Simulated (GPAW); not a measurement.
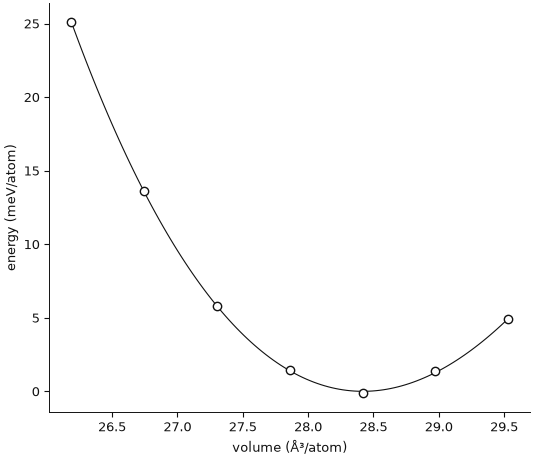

The figure shows the energy against volume.

Calculation (GPAW 26.7.0): PAW DFT in plane waves, on a grid or in atomic orbitals, no spin polarisation; energies at scaled volumes of the given cell, shape and fractions fixed, counted from the fit's minimum, third-order Birch-Murnaghan fit. Level: PBE.

For which of these solids was it computed?
A. BN, F-43m (No. 216)
B. CuI, F-43m (No. 216)
C. Y, P6_3/mmc (No. 194)

B, CuI: energy from −0.14 meV/atom to 25.12 meV/atom, V0 28.42 Å³/atom, B0 39.2 GPa. The others give: BN, energy from −0.03 meV/atom to 25.31 meV/atom, V0 5.946 Å³/atom, B0 374 GPa; Y, energy from 0.03 meV/atom to 15.66 meV/atom, V0 32.92 Å³/atom, B0 41.7 GPa.

For BN, limits of the calculation: outside data set cut short.

For CuI, limits of the calculation: outside data set cut short.

For Y, limits of the calculation: coarse k mesh; the atomic fractions, and in a volume scan the shape, are frozen while scaling, which makes layered, chain and framework solids too stiff.

Timing: 3 timed runs behind this (PBE equation of state; inputs of 2 atoms) needed 67 s to 1.9 min of wall time each, on one thread of various Arm Neoverse and Intel Xeon processors. The hosts were shared, so the times are rough.
